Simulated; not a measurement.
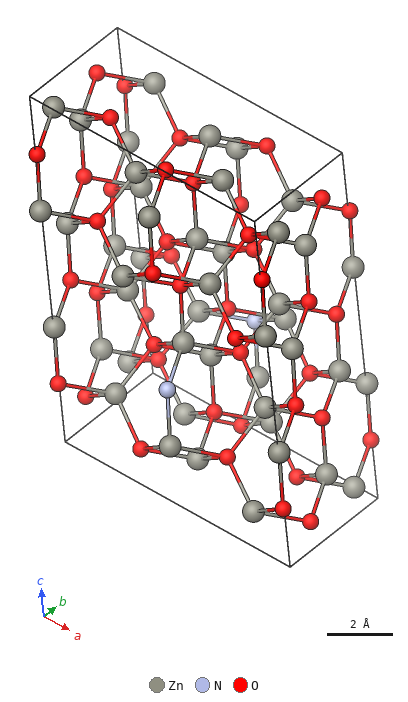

*The input geometry (ball-and-stick view of the cell of the calculation, seen slightly off an axis). An atom can appear more than once, as a periodic image.*

Near neighbours in the periodic cell (some may lie outside the picture): Zn has 4 O at 1.93 to 2.02 Å; Zn has 1 N at 1.90 to 1.96 Å and 3 O at 1.94 to 2.06 Å; N has 4 Zn at 1.90 to 1.96 Å; O has 4 Zn at 1.93 to 2.06 Å.

# Single-point calculation of Zn32NO31 (part 1 of 3)

The run: single-point calculation of Zn32NO31 (defect cell, 64 atoms in the cell). Method and program: DFT PBE, scalar-relativistic, plane waves, PAW, spin-polarised.

The structure derives from a Materials Project entry.

## Log
```
Engine: dft, aarch64-unknown-linux-gnu
Pseudopotentials: kind: paw
Pseudopotential: Zn, paw, valence charge 12, recommended cutoff 420 eV (normal), Zn.paw
Pseudopotential: N, paw, valence charge 5, recommended cutoff 420 eV (normal), N.paw
Pseudopotential: O, paw, valence charge 6, recommended cutoff 420 eV (normal), O.paw
Functional definition: PBE
  parameter kappa = 0.804
  parameter beta = 0.06672455060314922
  exchange = pbe_x(kappa = kappa, mu = beta*pi^2/3)
  correlation = pbe_c(beta = beta)
Crystal: 64 atoms, lattice volume = 793.671 Å³
Basis set: ecut = 420 eV, 15551 PW (Γ), exchange–correlation on 120×120×180 points (8 copies of the dense FFT grid, shifted against one another)
Bands: 353, of which v1, the nominal top of the filled ones, is band 288 counted from 1 (287 counted from 0)
Symmetry: 1 space group operations
Space group: P1 (ITA 1), of the structure as read, at distance tolerance 9.3e-5 Å
Magnetic group: BNS 1.1 (UNI 1), of the structure as read, at distance tolerance 9.3e-5 Å
k-points: 8
Non-local potential: Zn, projectors of the file, l = 0: 2, l = 1: 2, l = 2: 3, l = 3: 1
Non-local potential: N, projectors of the file, l = 0: 2, l = 1: 2, l = 2: 1
Non-local potential: O, projectors of the file, l = 0: 2, l = 1: 2, l = 2: 1
PAW form: soft (Blöchl's): semilocal exchange-correlation on the pseudo side does not see the compensation charge
PAW one-centre angular grid: Zn, 590 points (default); XC on 64 Gauss nodes
PAW one-centre angular grid: N, 110 points (default); XC on 64 Gauss nodes
PAW one-centre angular grid: O, 110 points (default); XC on 64 Gauss nodes
Initial density: superposition of atomic densities (chi_scale 0.1, normalization cell, long waves kept (reshape's long-wave potential 0.26 eV rms))
Starting moments: Σ|m| = 1.18 μB on 6 of 64 sites
Initial wavefunctions: pseudopotential atomic-orbital guess
Functional: x = pbe(κ = 0.804, μ = 0.2195149727645171), c = pbe(β = 0.06672455060314922)
SCF iter   1: F=—  HF=-124208.802853 eV  |F-HF|=—  |Δ(HF+E_count)|=         —  Δρ=5.33e-2 (↑4.83e-2 ↓5.33e-2)  dr2=5.58e1  dr2_m=3.55e-1  M=0.014 μB ∫|m|=0.122 μB  β_m=0.30  ethr=3.10e-3  ⟨swp⟩=5.9  Hψ=20443  notcnv=0  defer=4
preconditioner: auto → Resta (q_TF=auto, 2.586 Å⁻¹)  ε∞=6.3  [insulator: Δε(μ)=0.081 eV  Ē_g=13.779 eV  σ=0.050 eV  W_gap=0.53  n_scr=238 (ndim 8)  ℏωp=31.6 eV  f_vac=0.004  D(μ)=9.35/eV (n_scr^D=32)  ε∞_Penn≈6.3]
spin=Collinear: Resta preconditioning applied to the charge; magnetization (m = ρ↑ − ρ↓) channel mixes plain (no charge-response kernel on spin).
SCF iter   2: F=—  HF=-124196.415027 eV  |F-HF|=—  |Δ(HF+E_count)|=    1.24e1  Δρ=2.80e-2 (↑2.51e-2 ↓2.80e-2)  dr2=1.73e1  dr2_m=1.63e-1  M=0.117 μB ∫|m|=0.168 μB  β_m=0.30  ethr=3.10e-3  ⟨swp⟩=2.0  Hψ=10686  notcnv=0  defer=962
preconditioner: auto → Kerker (q_TF=auto, 2.586 Å⁻¹)  [metal: Δε(μ)=0.028 eV  Ē_g=13.205 eV  σ=0.050 eV  W_gap=0.30  n_scr=238 (ndim 8)  ℏωp=31.6 eV  f_vac=0.006  D(μ)=10.57/eV (n_scr^D=40)]
spin=Collinear: Kerker preconditioning applied to the charge; magnetization (m = ρ↑ − ρ↓) channel mixes plain (no charge-response kernel on spin).
SCF iter   3: F=—  HF=-124192.376983 eV  |F-HF|=—  |Δ(HF+E_count)|=    4.04e0  Δρ=1.11e-2 (↑1.04e-2 ↓1.11e-2)  dr2=3.19e0  dr2_m=6.04e-2  M=0.447 μB ∫|m|=0.460 μB  β_m=0.30  ethr=3.01e-3  ⟨swp⟩=2.1  Hψ=10584  notcnv=0  defer=962
SCF iter   4: F=—  HF=-124191.733233 eV  |F-HF|=—  |Δ(HF+E_count)|=   6.44e-1  Δρ=7.74e-3 (↑6.99e-3 ↓7.74e-3)  dr2=1.58e0  dr2_m=3.43e-2  M=0.637 μB ∫|m|=0.648 μB  β_m=0.30  ethr=5.54e-4  ⟨swp⟩=2.0  Hψ=8876  notcnv=0  defer=962
SCF iter   5: F=—  HF=-124191.475524 eV  |F-HF|=—  |Δ(HF+E_count)|=   2.58e-1  Δρ=4.52e-3 (↑4.52e-3 ↓3.82e-3)  dr2=3.06e-1  dr2_m=1.88e-2  M=0.722 μB ∫|m|=0.738 μB  β_m=0.30  ethr=2.75e-4  ⟨swp⟩=2.0  Hψ=10573  notcnv=0  defer=962
SCF iter   6: F=—  HF=-124191.599749 eV  |F-HF|=—  |Δ(HF+E_count)|=   1.24e-1  Δρ=2.76e-3 (↑2.76e-3 ↓2.08e-3)  dr2=1.08e-1  dr2_m=1.53e-2  M=0.773 μB ∫|m|=0.795 μB  β_m=0.30  ethr=5.33e-5  ⟨swp⟩=2.7  Hψ=8696  notcnv=0  defer=962
SCF iter   7: F=—  HF=-124191.621122 eV  |F-HF|=—  |Δ(HF+E_count)|=   2.14e-2  Δρ=1.79e-3 (↑1.79e-3 ↓1.30e-3)  dr2=3.05e-2  dr2_m=1.12e-2  M=0.803 μB ∫|m|=0.833 μB  β_m=0.30  ethr=1.88e-5  ⟨swp⟩=2.0  Hψ=8795  notcnv=0  defer=962
SCF iter   8: F=—  HF=-124191.626488 eV  |F-HF|=—  |Δ(HF+E_count)|=   5.37e-3  Δρ=1.26e-3 (↑1.22e-3 ↓1.26e-3)  dr2=6.93e-3  dr2_m=9.13e-3  M=0.839 μB ∫|m|=0.875 μB  β_m=0.30  ethr=5.31e-6  ⟨swp⟩=2.0  Hψ=8798  notcnv=0  defer=962
Mixer restart at iter 8: flushing history
spin-set hold released at iteration 8 (site moments contracting): the magnetisation degrees of freedom join the quasi-Newton model from the next iteration; the mixer history was flushed
SCF iter   9: F=—  HF=-124191.636251 eV  |F-HF|=—  |Δ(HF+E_count)|=   9.76e-3  Δρ=1.23e-3 (↑9.61e-4 ↓1.23e-3)  dr2=5.94e-3  dr2_m=7.33e-3  M=0.866 μB ∫|m|=0.909 μB  β_m=0.65  ethr=1.21e-6  ⟨swp⟩=2.0  Hψ=8794  notcnv=0  defer=962
SCF iter  10: F=—  HF=-124191.652289 eV  |F-HF|=—  |Δ(HF+E_count)|=   1.60e-2  Δρ=6.51e-4 (↑4.88e-4 ↓6.51e-4)  dr2=4.69e-3  dr2_m=1.64e-3  M=0.912 μB ∫|m|=0.975 μB  β_m=0.82  ethr=1.03e-6  ⟨swp⟩=2.0  Hψ=9120  notcnv=0  defer=962
SCF iter  11: F=—  HF=-124191.654719 eV  |F-HF|=—  |Δ(HF+E_count)|=   2.43e-3  Δρ=3.58e-4 (↑1.90e-4 ↓3.58e-4)  dr2=5.19e-3  dr2_m=1.06e-4  M=0.942 μB ∫|m|=1.021 μB  β_m=0.76  ethr=8.15e-7  ⟨swp⟩=2.0  Hψ=9018  notcnv=0  defer=962
SCF iter  12: F=—  HF=-124191.654176 eV  |F-HF|=—  |Δ(HF+E_count)|=   5.43e-4  Δρ=1.42e-4 (↑8.54e-5 ↓1.42e-4)  dr2=1.73e-3  dr2_m=2.68e-5  M=0.931 μB ∫|m|=1.010 μB  β_m=0.78  ethr=8.15e-7  ⟨swp⟩=2.0  Hψ=8753  notcnv=0  defer=962
SCF iter  13: F=—  HF=-124191.654094 eV  |F-HF|=—  |Δ(HF+E_count)|=   8.22e-5  Δρ=7.79e-5 (↑7.53e-5 ↓7.79e-5)  dr2=8.43e-4  dr2_m=9.58e-7  M=0.928 μB ∫|m|=1.009 μB  β_m=0.74  ethr=3.01e-7  ⟨swp⟩=2.0  Hψ=8790  notcnv=0  defer=962
SCF iter  14: F=—  HF=-124191.653966 eV  |F-HF|=—  |Δ(HF+E_count)|=   1.27e-4  Δρ=6.89e-5 (↑4.54e-5 ↓6.89e-5)  dr2=2.61e-4  dr2_m=1.18e-5  M=0.926 μB ∫|m|=1.009 μB  β_m=0.87  ethr=1.47e-7  ⟨swp⟩=2.0  Hψ=8920  notcnv=0  defer=962
SCF iter  15: F=—  HF=-124191.653948 eV  |F-HF|=—  |Δ(HF+E_count)|=   1.85e-5  Δρ=4.65e-5 (↑4.23e-5 ↓4.65e-5)  dr2=1.39e-4  dr2_m=2.31e-6  M=0.924 μB ∫|m|=1.006 μB  β_m=0.86  ethr=4.54e-8  ⟨swp⟩=2.0  Hψ=8918  notcnv=0  defer=962
SCF iter  16: F=—  HF=-124191.653933 eV  |F-HF|=—  |Δ(HF+E_count)|=   1.47e-5  Δρ=2.56e-5 (↑2.14e-5 ↓2.56e-5)  dr2=4.25e-5  dr2_m=4.37e-7  M=0.922 μB ∫|m|=1.003 μB  β_m=0.79  ethr=2.41e-8  ⟨swp⟩=2.0  Hψ=9049  notcnv=0  defer=962
SCF iter  17: F=—  HF=-124191.654260 eV  |F-HF|=—  |Δ(HF+E_count)|=   3.27e-4  Δρ=2.24e-5 (↑1.40e-5 ↓2.24e-5)  dr2=2.09e-5  dr2_m=7.71e-7  M=0.923 μB ∫|m|=1.004 μB  β_m=0.78  ethr=7.40e-9  ⟨swp⟩=2.0  Hψ=9571  notcnv=0  defer=962
SCF iter  18: F=—  HF=-124191.654258 eV  |F-HF|=—  |Δ(HF+E_count)|=   1.80e-6  Δρ=1.50e-5 (↑9.88e-6 ↓1.50e-5)  dr2=1.25e-5  dr2_m=2.94e-7  M=0.923 μB ∫|m|=1.004 μB  β_m=0.78  ethr=3.63e-9  ⟨swp⟩=2.0  Hψ=8791  notcnv=0  defer=962
SCF iter  19: F=—  HF=-124191.654257 eV  |F-HF|=—  |Δ(HF+E_count)|=   1.67e-6  Δρ=8.02e-6 (↑6.87e-6 ↓8.02e-6)  dr2=4.05e-6  dr2_m=1.88e-8  M=0.923 μB ∫|m|=1.004 μB  β_m=0.76  ethr=2.18e-9  ⟨swp⟩=2.0  Hψ=8791  notcnv=0  defer=962
SCF iter  20: F=—  HF=-124191.654257 eV  |F-HF|=—  |Δ(HF+E_count)|=   2.77e-7  Δρ=5.79e-6 (↑4.48e-6 ↓5.79e-6)  dr2=2.07e-6  dr2_m=3.38e-8  M=0.923 μB ∫|m|=1.004 μB  β_m=0.80  ethr=7.05e-10  ⟨swp⟩=2.0  Hψ=8795  notcnv=0  defer=962
SCF iter  21: F=—  HF=-124191.654257 eV  |F-HF|=—  |Δ(HF+E_count)|=   4.52e-8  Δρ=4.17e-6 (↑2.95e-6 ↓4.17e-6)  dr2=8.42e-7  dr2_m=7.39e-9  M=0.923 μB ∫|m|=1.004 μB  β_m=0.70  ethr=3.60e-10  ⟨swp⟩=2.0  Hψ=8791  notcnv=0  defer=962
SCF iter  22: F=—  HF=-124191.654256 eV  |F-HF|=—  |Δ(HF+E_count)|=   1.84e-7  Δρ=1.97e-6 (↑1.66e-6 ↓1.97e-6)  dr2=3.12e-7  dr2_m=1.76e-9  M=0.923 μB ∫|m|=1.004 μB  β_m=0.70  ethr=1.46e-10  ⟨swp⟩=2.0  Hψ=8792  notcnv=0  defer=962
SCF iter  23: F=—  HF=-124191.654256 eV  |F-HF|=—  |Δ(HF+E_count)|=   2.25e-8  Δρ=1.06e-6 (↑9.96e-7 ↓1.06e-6)  dr2=1.47e-7  dr2_m=1.01e-9  M=0.923 μB ∫|m|=1.004 μB  β_m=0.85  ethr=5.43e-11  ⟨swp⟩=2.0  Hψ=8807  notcnv=0  defer=962
SCF iter  24: F=-124191.654256 eV  HF=-124191.654256 eV  |F-HF|=5.32e-8  |Δ(HF+E_count)|=   1.38e-9  Δρ=1.06e-6 (↑9.59e-7 ↓1.06e-6)  dr2=5.44e-8  dr2_m=3.66e-10  M=0.923 μB ∫|m|=1.004 μB  ethr=1.74e-11  ⟨swp⟩=11.2  Hψ=28774  notcnv=0
SCF 1 converged in 24 iterations: F = -124191.654256 eV  dr2 = 5.44e-8
  greatest PAW one-centre occupation: 0.988 electrons in one spin orbital (limit 2), on the Zn atom at site 17 (counted from 0), in its partial waves of l = 2
```

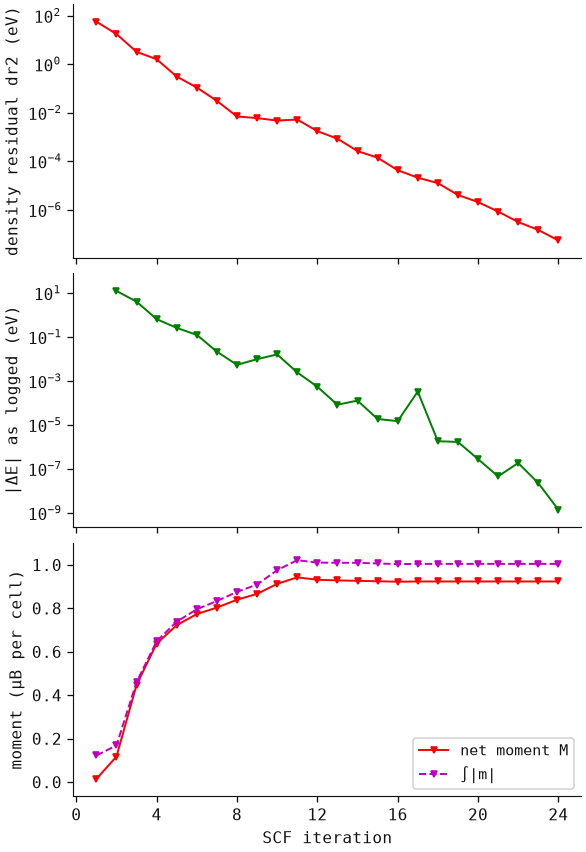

*Convergence of the self-consistent field: density residual dr2, size of the energy change and magnetic moment against the SCF iteration.*

The residual falls almost steadily, with no more than small rises. The net moment goes from 0.0 to 0.9 μB per cell.

```
SCF converged after 24 iterations
Magnetization: 0.9227 μB (287.9613 up, 287.0387 down)
Absolute magnetization: 1.0105 μB (∫|ρ↑−ρ↓|, with the PAW one-centre terms)
Spin contamination: 0.0094 ħ² per cell (⟨S²⟩ above its minimum at these occupations)
Per-site moments (μB) at R_I (Å): [(0.0013962420005692111, 0.8019285704498533), (0.0022926049714609505, 0.7997125570665571), (0.0021035912836835542, 0.8000626289640603), (0.0012847295433193137, 0.8002137893844001), (0.002700216273634615, 0.7989232847097248), (0.03601114631981793, 0.8054559162712649), (0.0018817235215342482, 0.8004614509237555), (0.0005982997843607884, 0.7997498423628251), (0.0014671572252929852, 0.80155503016541), (0.002110272255641317, 0.7991337335873238), (0.03403987127883389, 0.8064311229130634), (0.0012642824762337467, 0.8002486239979888), (0.0025297215668953583, 0.799627901697176), (0.002128838171655182, 0.8000184861900098), (0.0006669586496362769, 0.8000474782999022), (0.0017548714554861098, 0.8004486782585944), (0.03768336192822128, 0.7863275744254882), (0.035755744373795986, 0.7857850923569655), (0.001434457948161867, 0.7999255994411535), (0.0021579005880987966, 0.797608302484173), (0.0021971468655512558, 0.7969430479945985), (0.0034286951688242925, 0.7999939043604757), (0.00230010748202169, 0.79921179517631), (0.0006569071091908361, 0.800328248918282), (0.0027104358953553816, 0.8011183614073848), (0.00940425866959389, 0.800040760901404), (0.0008096655622017444, 0.8018187393329278), (0.0075442565955710795, 0.7986781717331951), (0.0010389848503082515, 0.7999422861604171), (0.001173017681466346, 0.8017764122179113), (0.0007867254815612154, 0.8009528282725195), (0.0004905249049859886, 0.8008505756948014), (0.28013334988699223, 0.7857850923569655), (0.011349892536299328, 0.797608302484173), (0.005462779202717478, 0.7999255994411535), (0.0030943114503273594, 0.7991695178647087), (0.01191557822220549, 0.7969430479945985), (0.004416215117787767, 0.79921179517631), (0.004708019477652571, 0.8007757508394002), (0.004554081956095808, 0.800328248918282), (0.00447106486722213, 0.8003117159847012), (0.09594683592204072, 0.7986781717331951), (0.0015821194621195894, 0.8017764122179113), (0.005073907195220576, 0.7992890112975619), (0.0033235050682711253, 0.7999422861604171), (0.0019242358405686171, 0.8012241016177509), (0.0020601384188287594, 0.8009528282725195), (0.0019427351965727712, 0.8008505756948014), (0.02403116715100865, 0.799627901697176), (0.0269397259417875, 0.7991337335873238), (0.006550244794271734, 0.8004486782585944), (0.006760668739792799, 0.800577584124655), (0.0028435993684118983, 0.8002486239979888), (0.01125535757346499, 0.8000184861900098), (0.002725326969501273, 0.8000474782999022), (0.0010737331743937949, 0.8002071717983875), (0.025738825931920475, 0.7989232847097248), (0.028549047848362562, 0.7997125570665571), (0.0018839750682985317, 0.7997498423628251), (0.006388422996640109, 0.8006841261045672), (0.0027721909840768195, 0.8002137893844001), (0.011040940186228079, 0.8000626289640603), (0.010079565839893495, 0.8004614509237555), (0.0011803172301834645, 0.800398416201728)]
Free energy (F): -124191.654256 eV
Harris-Foulkes:  -124191.654256 eV  (|F-HF|=5.32e-8)
Internal energy: -124191.647851 eV  (E = F + TS)
E sigma→0 (E₀):  -124191.651053 eV
Entropy (-TS):   -0.006406 eV (-0.100 meV/atom)
Fermi energy:    6.884420 eV
--- Per-component energies (eV) ---
  E_band       = 760.041851
  E_kinetic    = 9743.306333
  E_local      = -66400.317854  (includes V_loc(G=0)·N_el)
  E_nonlocal   = 21351.314185
  E_hartree    = 27358.939149
  E_xc         = -6707.022470
  E_vxc        = -4621.317186  (∫ρ·V_xc dr)
  E_paw        = -63643.912678  (= ΣΔE_a)
  E_vpaw       = -14030.903371  (= ΣTr[D̂ρ^β])
  E_aug_tail   = 0.063683  (compensation charges beyond the density's cutoff)
  E_ewald      = -45894.018198
  E_smearing   = -0.006406  (= −TS)
  E_closure    = -0.000000  (closes the sum)
  Σ components = -124191.654256   (vs F -124191.654256, Δ=0.00e0)
```

The run behind this (64 atoms in its input) needed 4.2 min of wall time on 8 threads of Arm Neoverse V1, with a peak memory of 10 GiB. Launch command: `dft run input.yaml --threads 8 --pin off --max-ram 16384MiB --backend cpu --events-out ev --progress --plain --runs-dir out`. The host was shared, so the time is rough. The program was a development build.
